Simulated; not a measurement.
K: several calculations on one system

## 1. Relaxation

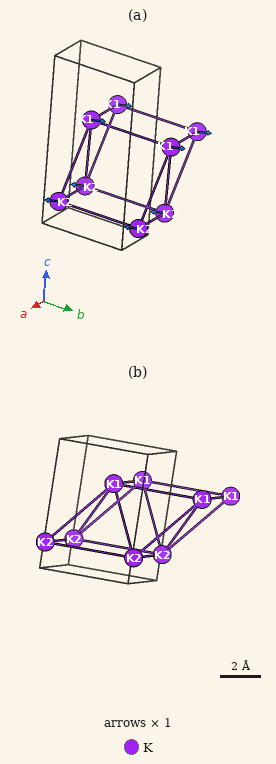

The structure of solid K (set up in P-1) before (top) and after (bottom) a relaxation, at one scale. The blue arrows give the displacements (the part carried along by the change of the cell is left out), at their true length.

A ball-and-stick model of the cell of the calculation, repeated 2 × 2 × 1 with one cell outlined, seen slightly off an axis.

Computed with DFT PBE, scalar-relativistic, plane waves, PAW.

The input:
```yaml
crystal:
  lattice:
    - [4.414424752, 0.0, 0.0]
    - [-0.0015065291, 4.4190526552, 0.0]
    - [-2.1457294154, -2.1873041691, 8.0101231435]
  atoms:
    - { symbol: K, position: [0.3688105, 0.6209596, 0.75064014] }
    - { symbol: K, position: [0.6311895, 0.3790404, 0.24935986] }
basis:
  ecutwfc: 420
kpoints:
  mp_grid: { grid: [10, 10, 6] }
hamiltonian:
  xc: pbe
scf:
  occupations: { method: gaussian, width: 0.1 }
output:
  forces: true
  stress: true
  eigenvalues: true
relax:
  adjacent_minimum: "off"
  f_tol: 0.005
  max_steps: 80
  cell: { stress_tol: 0.05 }
```

Run as
```bash
dft run input.yaml --threads 2 --pin off --max-ram 5120MiB --backend cpu --events-out ev --progress --plain --runs-dir out
```

Question: What changed between the two?

Answer: The largest moves relative to the cell, 0.86 Å, are those of K1 and K2. K1 goes along [−1 1 0]. The drawn cell changes as follows: a 4.414 → 4.707 Å (+6.6 %), b 4.419 → 4.699 Å (+6.3 %), c 8.576 → 6.690 Å (−22.0 %), α 104.8° → 90.3°, β 104.5° → 90.4°, γ 90.0° → 94.4°; the volume changes by −5.6 %. Near-neighbour distances that change, for instance: K1–K2 6.394 → 4.649 Å, K1–K2 (another image) 6.272 → 4.647 Å, K1–K1 4.414 → 4.707 Å, K1–K2 (another image) 4.542 → 4.801 Å. The space group stays P-1 (No. 2). After 19 accepted moves (21 points after the start) the energy has fallen by 0.126 eV per cell of the calculation. The largest force component goes from 0.0037 to 0.00063 eV/Å. Pressure: −0.04 GPa at the start and 0.01 GPa at the end. The line search rejected the trial step at point 13 of the run, counted from 0. At 1 point the geometry stayed and the basis and grid were re-selected for the new cell (energy shift of 1.3 meV per cell of the calculation at most each time).

## 2. Scan

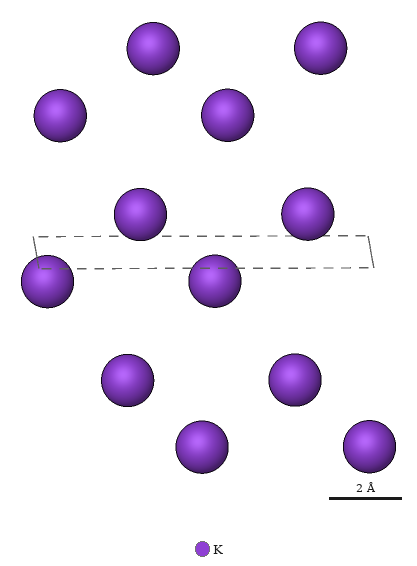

A scan of crystalline K (P-1): the crystal is pulled apart rigidly along the normal of the (0 −1 0) plane of the conventional cell, at a cut between a plane of K below and one of K above, 2.35 Å apart. One cut stands in each cell, which starts 14.1 Å high; nothing is relaxed, and the dashed outline marks the cut. The picture shows the perfect crystal around the cut (dashed). The picture is a ball-and-stick view of the layers on both sides of the cut, seen from the side, nearly along the cut plane.

These are results of DFT PBE, scalar-relativistic, plane waves, PAW, not measurements. (plane-wave cutoff 420 eV; k-point mesh 13 × 9 × 5; occupations gaussian; smearing width 0.15 eV; no spin polarisation). Energies (free energies at the smearing named) are counted from the relaxed crystal.

The input:
```yaml
crystal:
  lattice:
    - [0.2276712823, -4.6471577322, -0.6543226467]
    - [0.9958545339, 1.0039531477, -6.5386572807]
    - [13.9746328844, -0.6775343663, 1.9120096058]
  atoms:
    - { symbol: K, position: [0.249916873, 0.2498903613, 0.083298157] }
    - { symbol: K, position: [0.249916873, 0.2498903613, 0.4166314904] }
    - { symbol: K, position: [0.249916873, 0.2498903613, 0.7499648237] }
    - { symbol: K, position: [0.750083127, 0.7501096387, 0.2500351763] }
    - { symbol: K, position: [0.750083127, 0.7501096387, 0.5833685096] }
    - { symbol: K, position: [0.750083127, 0.7501096387, 0.916701843] }
basis:
  ecutwfc: 420
kpoints:
  mp_grid: { grid: [13, 9, 5] }
hamiltonian:
  xc: pbe
scf:
  occupations: { method: gaussian, width: 0.15 }
output:
  forces: true
  stress: true
  eigenvalues: true
  write_density: true
  write_potential: true
  elf: true
  volumetric_format: npy
```

Launched with:
```bash
dft run input.yaml --threads 2 --pin off --max-ram 5120MiB --backend cpu --events-out ev --progress --plain --runs-dir out
```

**Predict the energy profile (the opening: 0.00, 0.50, 1.00, 2.00, 3.00 Å).**

| opening (Å) | ΔE per area (J/m²) |
| --- | --- |
| 0.00 | 0.000 |
| 0.50 | 0.015 |
| 1.00 | 0.049 |
| 2.00 | 0.127 |
| 3.00 | 0.187 |

At the widest opening, 3.00 Å, the energy has risen by 0.187 J/m², and it is still rising, so the work of separation is somewhat larger. The steepest rise lies between 1.00 Å and 2.00 Å, with a mean traction of about 0.78 GPa.

As a plot:

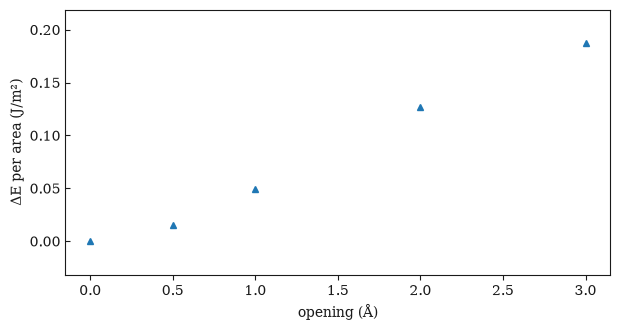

## 3. Energy map

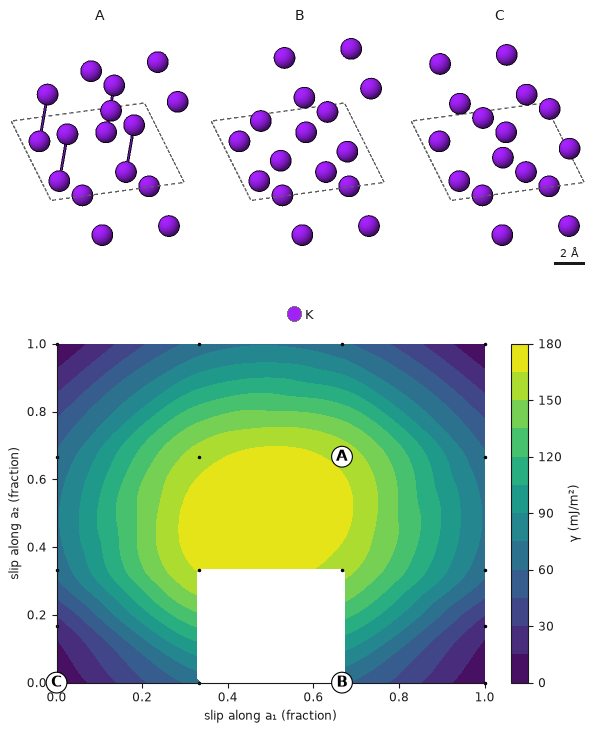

A crystal of K (P-1): the crystal above a cut along the (0 0 −1) plane of the conventional cell (between a plane of K below and one of K above, 3.35 Å apart) is slid rigidly over the whole in-plane cell (a gamma surface). One cut stands in each cell, which starts 13.4 Å high; nothing is relaxed, and the dashed outline marks the cut. The map is interpolated between the computed points (dots). The lettered frames are marked on it. The picture is a ball-and-stick view of the layers on both sides of the cut, seen obliquely from above.

The calculation used DFT PBE, scalar-relativistic, plane waves, PAW. Settings: plane-wave cutoff 420 eV; k-point mesh 13 × 13 × 5; occupations gaussian; smearing width 0.15 eV; no spin polarisation. Energies (free energies at the smearing named) are counted from the relaxed crystal.

### Describe the energy landscape.

The corners are the perfect crystal. The highest computed fault energy is 166.3 mJ/m² at (0.33, 0.33), and the lowest away from the corners 22.0 mJ/m² at (0.00, 0.17). Relaxation across the fault would lower these values. The frames lie at A (0.667, 0.667): 159.3 mJ/m², B (0.667, 0.000): 62.3 mJ/m², C (0.000, 0.000): 0.0 mJ/m².

The computed points:

Rows: slip along a₁ (fraction); columns: slip along a₂ (fraction); values in mJ/m²; a dash marks a point that wasn't computed.

```tsv
	0.000	0.167	0.333	0.667	1.000
0.000	0.0	22.0	64.1	62.2	0.0
0.333	65.1	–	166.3	157.3	65.1
0.667	62.3	–	155.8	159.3	62.3
1.000	0.0	22.0	64.1	62.2	0.0
```

Wall times, where recorded: PBE single point (15 runs, 4 to 6 atoms), 49 s to 2.5 min each; PBE cell relaxation (2 atoms), 5.8 min. They ran on 2 threads of Arm Neoverse V1. Each time covers all that its run computed. The hosts were shared, and the program was a development build.
